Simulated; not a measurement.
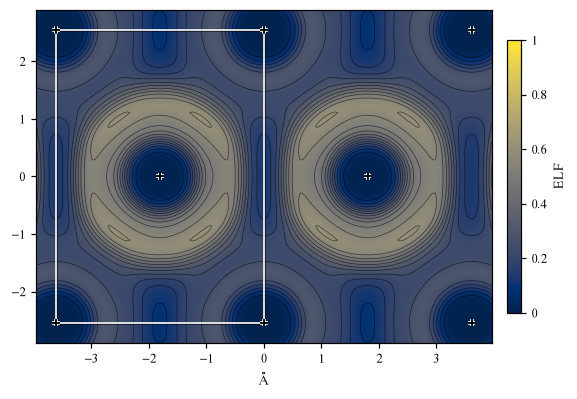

The electron localisation function on a plane through atoms (crosses mark nuclei in the plane).

Theory: DFT, LDA, PAW with the program's default frozen-core files, scalar-relativistic.

Candidates:
A. Ge, a = 5.58 Å, b = 5.58 Å, c = 5.58 Å, α = 90.00°, β = 90.00°, γ = 90.00°. Space group Fd-3m.
B. MgS, a = 5.24 Å, b = 5.24 Å, c = 5.24 Å, α = 90.00°, β = 90.00°, γ = 90.00°. Space group Fm-3m; computed pressure about −5 GPa in this cell.
C. InTe, a = 3.61 Å, b = 3.61 Å, c = 3.57 Å, α = 90.00°, β = 90.00°, γ = 90.00°. Space group P4/mmm; changed on purpose from its base cell (zz strain of -1 %, PAW files); computed pressure about 9 GPa in this cell; computed without spin polarisation.

> Which candidate gave the map?

Candidate C: InTe on the (011̄) plane of the conventional cell, which holds In and Te. In–Te (3.12 Å): the ELF peaks at about 0.60 in the valence shell of Te, 1.2 Å from its nucleus, and drops to about 0.25 between the two atoms.

Cost: 3 timed runs behind this (inputs of 2 atoms) took 2 to 10 s of wall time each, on one thread of Arm Neoverse V1 or Arm Neoverse V2. Launch command: `dft run input.yaml --threads 1 --pin off --max-ram 3072MiB --backend cpu --events-out ev --progress --plain --runs-dir out`. The hosts were shared, and the program was a development build.
